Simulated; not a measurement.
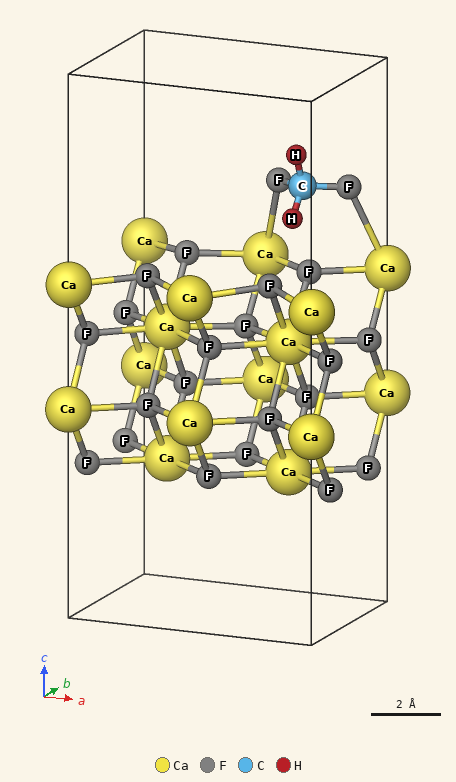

The structure (ball-and-stick view of the cell of the calculation, with the vacuum cut short, seen slightly off an axis). An atom can appear more than once, as a periodic image.

# Single-point calculation, with input and output: Ca8H2CF18 (part 1 of 2)

System: Ca8H2CF18 (slab, 29 atoms in the cell).
Method: DFT PBE+D3(BJ), scalar-relativistic, plane waves, PAW, no spin polarisation.

The structure derives from an entry of the Crystallography Open Database. It belongs to a series of runs on one base structure; here: the whole at its places in the relaxed adsorbed structure. Figures and captions count atoms from 1; the log counts them from 0 in places.

## Log
```
Engine: dft, aarch64-unknown-linux-gnu
Pseudopotentials: kind: paw
Pseudopotential: Ca, paw, valence charge 10, recommended cutoff 420 eV (normal), Ca.paw
Pseudopotential: F, paw, valence charge 7, recommended cutoff 420 eV (normal), F.paw
Pseudopotential: C, paw, valence charge 4, recommended cutoff 420 eV (normal), C.paw
Pseudopotential: H, paw, valence charge 1, recommended cutoff 420 eV (normal), H.paw
Functional definition: PBE
  parameter kappa = 0.804
  parameter beta = 0.06672455060314922
  exchange = pbe_x(kappa = kappa, mu = beta*pi^2/3)
  correlation = pbe_c(beta = beta)
Crystal: 29 atoms, lattice volume = 1080.566 Å³
Basis set: ecut = 420 eV, 21139 PW (Γ), exchange–correlation on 108×80×360 points (8 copies of the dense FFT grid, shifted against one another)
Bands: 135, of which v1, the nominal top of the filled ones, is band 106 counted from 1 (105 counted from 0)
Symmetry: 1 space group operations
Space group: P1 (ITA 1), of the structure as read, at distance tolerance 1.0e-4 Å
k-points: 4 of 6 (time reversal used)
Non-local potential: Ca, projectors of the file, l = 0: 3, l = 1: 2, l = 2: 2
Non-local potential: F, projectors of the file, l = 0: 2, l = 1: 2, l = 2: 1
Non-local potential: C, projectors of the file, l = 0: 2, l = 1: 2, l = 2: 1
Non-local potential: H, projectors of the file, l = 0: 2, l = 1: 1
PAW form: soft (Blöchl's): semilocal exchange-correlation on the pseudo side does not see the compensation charge
PAW one-centre angular grid: Ca, 110 points (default); XC on 64 Gauss nodes
PAW one-centre angular grid: F, 110 points (default); XC on 64 Gauss nodes
PAW one-centre angular grid: C, 110 points (default); XC on 64 Gauss nodes
PAW one-centre angular grid: H, 110 points (default); XC on 64 Gauss nodes
Initial density: superposition of atomic densities (neutral atoms: chi_scale 0, normalization atom), corrected by the library's trained network
Initial wavefunctions: pseudopotential atomic-orbital guess
Functional: x = pbe(κ = 0.804, μ = 0.2195149727645171), c = pbe(β = 0.06672455060314922)
SCF iter   1: F=—  HF=-29417.012418 eV  |F-HF|=—  |Δ(HF+E_count)|=         —  Δρ=1.45e-3  dr2=5.86e-2  ethr=1.77e-3  p=-0.313 e·Å  D=-5.23e-2 V/Å  ΔV_dip=1.34 eV  dr2_dipole=1.21e-2  V_vac-E_F(+/−)=4.73/3.40 eV  ⟨swp⟩=8.8  Hψ=2775  notcnv=0  defer=57
efield: sawtooth ramp at fractional position 0.9770 (placed from the atoms, in the widest stretch of the axis that holds none; the zero of the levels goes with the place), width 0.0400; the density the first Hamiltonian is built on has a dipole p = -0.313 e·Å; the dipole correction subtracts the counter field D = -5.23e-2 V/Å, which shifts the + side's vacuum level by +1.34 eV against the − side's; the planar-averaged density in the ramp window peaks in size at 3.3e-6 e/Å³
preconditioner: auto → Resta (q_TF=auto, 2.080 Å⁻¹)  ε∞=1.8  [insulator: Δε(μ)=4.791 eV  Ē_g=17.162 eV  σ=0.050 eV  W_gap=1.00  n_scr=170 (ndim 8)  ℏωp=15.8 eV  f_vac=0.638  D(μ)=0.00/eV (n_scr^D=0)  ε∞_Penn≈1.8  vacuum switching on, ρ_ref=2.1e-2 e/Å³]
SCF iter   2: F=—  HF=-29416.997812 eV  |F-HF|=—  |Δ(HF+E_count)|=   1.46e-2  Δρ=1.08e-3  dr2=1.20e-2  ethr=2.76e-5  p=-0.175 e·Å  D=-2.93e-2 V/Å  ΔV_dip=0.75 eV  dr2_dipole=1.81e-3  V_vac-E_F(+/−)=4.18/3.43 eV  ⟨swp⟩=2.5  Hψ=872  notcnv=0  defer=94
SCF iter   3: F=—  HF=-29416.995382 eV  |F-HF|=—  |Δ(HF+E_count)|=   2.43e-3  Δρ=5.46e-4  dr2=2.75e-3  ethr=5.66e-6  p=-0.113 e·Å  D=-1.88e-2 V/Å  ΔV_dip=0.48 eV  dr2_dipole=1.69e-4  V_vac-E_F(+/−)=3.93/3.45 eV  ⟨swp⟩=2.0  Hψ=859  notcnv=0  defer=94
SCF iter   4: F=—  HF=-29416.995097 eV  |F-HF|=—  |Δ(HF+E_count)|=   2.85e-4  Δρ=1.57e-4  dr2=1.68e-4  ethr=1.30e-6  p=-0.083 e·Å  D=-1.38e-2 V/Å  ΔV_dip=0.35 eV  dr2_dipole=2.54e-7  V_vac-E_F(+/−)=3.77/3.42 eV  ⟨swp⟩=2.2  Hψ=867  notcnv=0  defer=93
SCF iter   5: F=—  HF=-29416.995146 eV  |F-HF|=—  |Δ(HF+E_count)|=   4.83e-5  Δρ=6.82e-5  dr2=3.25e-5  ethr=7.94e-8  p=-0.080 e·Å  D=-1.33e-2 V/Å  ΔV_dip=0.34 eV  dr2_dipole=1.65e-9  V_vac-E_F(+/−)=3.76/3.41 eV  ⟨swp⟩=2.0  Hψ=851  notcnv=0  defer=93
SCF iter   6: F=—  HF=-29416.994581 eV  |F-HF|=—  |Δ(HF+E_count)|=   5.65e-4  Δρ=2.50e-5  dr2=4.09e-6  ethr=1.53e-8  p=-0.079 e·Å  D=-1.33e-2 V/Å  ΔV_dip=0.34 eV  dr2_dipole=4.80e-10  V_vac-E_F(+/−)=3.75/3.41 eV  ⟨swp⟩=2.0  Hψ=859  notcnv=0  defer=93
SCF iter   7: F=—  HF=-29416.994580 eV  |F-HF|=—  |Δ(HF+E_count)|=   3.77e-7  Δρ=5.57e-6  dr2=1.80e-7  ethr=1.93e-9  p=-0.079 e·Å  D=-1.33e-2 V/Å  ΔV_dip=0.34 eV  dr2_dipole=9.89e-11  V_vac-E_F(+/−)=3.75/3.41 eV  ⟨swp⟩=2.0  Hψ=819  notcnv=0  defer=93
SCF iter   8: F=-29416.994581 eV  HF=-29416.994581 eV  |F-HF|=5.38e-10  |Δ(HF+E_count)|=   2.93e-7  Δρ=1.64e-6  dr2=1.57e-8  ethr=4.72e-11  p=-0.079 e·Å  D=-1.33e-2 V/Å  ΔV_dip=0.34 eV  dr2_dipole=5.49e-11  V_vac-E_F(+/−)=3.75/3.41 eV  ⟨swp⟩=21.0  Hψ=3852  notcnv=0
SCF 1 converged in 8 iterations: F = -29416.994581 eV  dr2 = 1.57e-8
  greatest PAW one-centre occupation: 0.995 electrons in one spin orbital (limit 2), on the Ca atom at site 7 (counted from 0), in its partial waves of l = 0
SCF converged after 8 iterations
Free energy (F): -29416.994581 eV
Harris-Foulkes:  -29416.994581 eV  (|F-HF|=5.38e-10)
Internal energy: -29416.994581 eV  (E = F + TS)
E sigma→0 (E₀):  -29416.994581 eV
Fermi energy:    -0.372019 eV
Dipole field:    D = -0.013300 V/Å  (p = -0.079424 e·Å, saw-weighted, corrected)
Work function:   Φ+ = 3.7528 eV   Φ− = 3.4131 eV
Levels:          The Fermi level and band energies are counted from a zero that moves with the ramp; work functions are not
--- Per-component energies (eV) ---
  E_band       = -3026.454280
  E_kinetic    = 6066.929139
  E_local      = -190426.416890  (includes V_loc(G=0)·N_el)
  E_nonlocal   = 1856.703952
  E_hartree    = 92250.065905
  E_xc         = -2611.984828
  E_vxc        = -3307.863068  (∫ρ·V_xc dr)
  E_paw        = -10575.770841  (= ΣΔE_a)
  E_vpaw       = -1712.349231  (= ΣTr[D̂ρ^β])
  E_aug_tail   = 0.034232  (compensation charges beyond the density's cutoff)
  E_efield     = 0.000528  (sawtooth field / dipole correction)
  E_vefield    = -3.622472  (∫n·V_field dr)
  E_ewald      = 74026.325122
  E_disp       = -2.880900  (pairwise vdW)
  E_smearing   = -0.000000  (= −TS)
  E_closure    = -0.000000  (closes the sum)
  Σ components = -29416.994581   (vs F -29416.994581, Δ=0.00e0)
--- Forces (eV/Å), atoms counted from 1 ---
  atom   1  Ca    -0.00013905     0.00913947     1.36739697
  atom   2  Ca     0.00018328    -0.00229996     1.31130950
  atom   3  F      0.01435860    -0.54838873    -0.41195763
  atom   4  F     -0.01438308    -0.54842547    -0.41202914
  atom   5  F      0.00966989     0.55093433    -0.41253289
  atom   6  F     -0.00970069     0.55120487    -0.41286999
  atom   7  Ca    -0.05591649    -0.00433129    -0.55699137
  atom   8  Ca     0.05542549    -0.00379760    -0.55908690
  atom   9  F     -0.00039478     0.15105634     0.00387244
  atom  10  F     -0.00102763     0.15716423     0.07878075
  atom  11  F     -0.00189929    -0.15560656     0.03628204
  atom  12  F      0.00089023    -0.15513062    -0.03676438
  atom  13  Ca     0.00117993     0.00019164     0.00149303
  atom  14  Ca    -0.00099433    -0.00028765    -0.00000112
  atom  15  F     -0.00329576     0.00049055     0.00168890
  atom  16  F      0.00347748     0.00244094     0.00038545
  atom  17  F     -0.00114481    -0.00230479    -0.00132318
  atom  18  F      0.00143980    -0.00348483     0.00042912
  atom  19  Ca     0.00056700     0.00165570    -0.00293206
  atom  20  Ca    -0.00063691    -0.00065780    -0.00356310
  atom  21  F      0.00009736     0.00133329     0.00374697
  atom  22  F     -0.00001224    -0.00320598    -0.00004299
  atom  23  F      0.00054147    -0.00145330     0.00337876
  atom  24  F      0.00011812     0.00092945     0.00263034
  atom  25  F     -0.00277169     0.00498480    -0.00042446
  atom  26  C     -0.01012993    -0.01090023     0.01049705
  atom  27  F      0.00652145     0.00433322     0.00035848
  atom  28  H      0.00070366     0.00184495     0.00675513
  atom  29  H      0.00726914     0.00263029    -0.01854997
  max |Σ_I F_I| component: 6.42e-5 eV/Å
--- Band table (eV) ---
  k-point 0: bands = ["-40.3443", "-40.3168", "-39.8925", "-39.8801", "-39.5474", "-39.5285", "-39.3512", "-39.3410", "-27.9405", "-26.5957", "-23.8711", "-23.6791", "-23.6275", "-23.5067", "-23.3016", "-23.2392", "-23.2198", "-23.1117", "-23.1018", "-22.8993", "-22.7579", "-22.5917", "-22.5075", "-22.4172", "-22.3927", "-22.3404", "-21.3628", "-21.3069", "-21.2409", "-21.2138", "-20.9359", "-20.9139", "-20.8503", "-20.8356", "-20.8092", "-20.7730", "-20.6444", "-20.5950", "-20.5667", "-20.4576", "-20.3618", "-20.3290", "-20.2970", "-20.2629", "-20.2247", "-20.1590", "-20.1140", "-19.9345", "-19.9126", "-19.8863", "-14.0247", "-10.0315", "-9.7985", "-9.7034", "-6.7647", "-6.6234", "-6.2159", "-6.0169", "-5.8661", "-5.8029", "-5.5554", "-5.5417", "-5.4071", "-5.3036", "-5.2505", "-5.2009", "-5.1662", "-5.0805", "-5.0368", "-5.0249", "-5.0100", "-4.9840", "-4.9434", "-4.8255", "-4.7651", "-4.6264", "-4.6100", "-4.5191", "-4.4586", "-4.4479", "-4.4281", "-4.3931", "-4.1812", "-4.1123", "-4.0838", "-4.0433", "-4.0002", "-3.9332", "-3.9179", "-3.8519", "-3.8162", "-3.8084", "-3.7915", "-3.7488", "-3.7298", "-3.6845", "-3.6772", "-3.6490", "-3.5842", "-3.4977", "-3.4856", "-3.4377", "-3.1415", "-2.9652", "-2.9271", "-2.8724", "2.1284", "2.7503", "3.3494", "3.6512", "3.7109", "3.8142", "4.1714", "4.3460", "4.4830", "4.6494", "4.7120", "4.8442", "4.8529", "4.9492", "5.1104", "5.1436", "5.1452", "5.1564", "5.1692", "5.1985", "5.3565", "5.4500", "5.5473", "5.6143", "5.7132", "5.7183", "5.7557", "5.8463", "5.8538"]
```

A run of the PBE+D3(BJ) single point behind this (29 atoms in its input) needed 46 s (wall time) on 4 threads of AMD EPYC (Zen 3), with a peak memory of 2.4 GiB. The command was `dft run input.yaml --threads 4 --pin off --max-ram 10240MiB --backend cpu --events-out ev --progress --plain --runs-dir out`. The host was shared, so the time is rough. The program was a development build.
